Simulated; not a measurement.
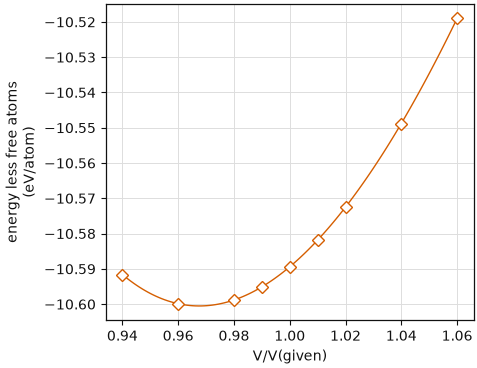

The figure shows the energy less free atoms against V/V(given).

Computed with an electronic-structure code: periodic Kohn-Sham DFT of a crystal at fixed atoms, scaled to the stated factor times the given cell; pressure positive in compression, energy less spherical unpolarised free atoms. Level: LDA.

**For which of these solids was it computed?**
A. KTaO₃, Pm-3m (No. 221), 12.7 Å³/atom
B. Sn, Fd-3m (No. 227), 34.2 Å³/atom
C. HfN, Fm-3m (No. 225), 11.5 Å³/atom

C, HfN: energy less free atoms from −10.5999 eV/atom to −10.5190 eV/atom, V0 11.15 Å³/atom, B0 300 GPa. The others give: KTaO₃, energy less free atoms from −8.6389 eV/atom to −8.6045 eV/atom, V0 12.35 Å³/atom, B0 215 GPa; Sn, energy less free atoms from −4.4563 eV/atom to −4.4372 eV/atom, V0 33.92 Å³/atom, B0 44.3 GPa.

For HfN, limits of the calculation: no spin-orbit coupling on heavy atoms.

For KTaO₃, limits of the calculation: no spin-orbit coupling on heavy atoms.

Cost: 23 timed runs behind this (inputs of 2 to 5 atoms) took 7.2 to 49 s of wall time each (median 9.8 s), on 1 to 2 threads of various Arm Neoverse and Intel Xeon processors. The hosts were shared, so the times are rough. The program was a development build.
